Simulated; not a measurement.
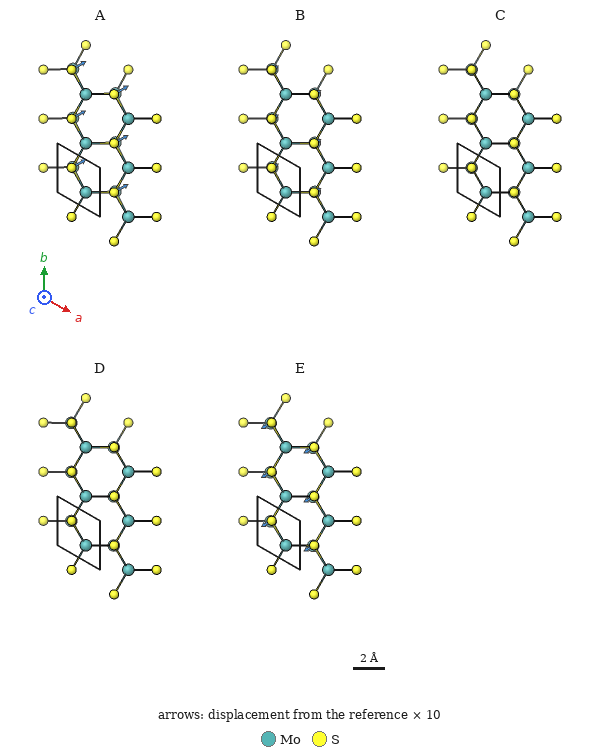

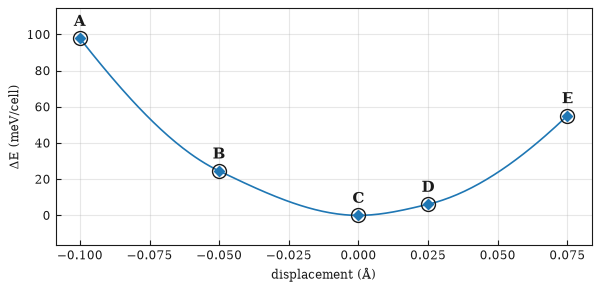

Solid MoS2 (P6_3/mmc): a Mo atom (one in each cell of 6 atoms) is moved towards the nearest copy of atom 1 (Mo) at 3.186 Å, all else fixed. The lettered frames are marked on the plot. A ball-and-stick model of the cell of the calculation, repeated 2 × 3 × 1 with one cell outlined, seen along the c axis. Blue arrows: displacements from the reference.

The calculation used DFT PBE, scalar-relativistic, plane waves, PAW. (plane-wave cutoff 420 eV; k-point mesh 12 × 12 × 2; occupations gaussian; smearing width 0.05 eV; no spin polarisation). Energies (free energies at the smearing named) are counted from the relaxed crystal.

> What does the scan show?

Of the computed points the lowest is at the displacement 0.00 Å, 0.0 meV/cell. At the ends of the scan the energy is 97.9 meV/cell (−0.10 Å) and 55.1 meV/cell (0.075 Å). A fit over the points gives a curvature at zero of about 20 eV/Å². At the highest point the shortest interatomic distance is 2.35 Å, against 2.41 Å in the reference. The distortion takes the space group from P6_3/mmc to Pm.

The computed points:

| displacement (Å) | ΔE (meV/cell) |
| --- | --- |
| −0.100 | 97.9 |
| −0.050 | 24.5 |
| 0.000 | 0.0 |
| 0.025 | 6.1 |
| 0.075 | 55.1 |

Limits of the set-up: without a dispersion correction the spacing of layers or molecules that only dispersion holds together is unreliable.

Time and hardware: 5 of the runs behind this (PBE single point; inputs of 6 atoms) took 19 to 90 s of wall time each (median 85 s), on one thread of Intel Xeon at 2.5 GHz (Skylake/Cascade Lake). Launch command: `dft run input.yaml --threads 1 --pin off --max-ram 2560MiB --backend cpu --events-out ev --progress --plain --runs-dir out`. The hosts were shared, so the times are rough. The program was a development build.
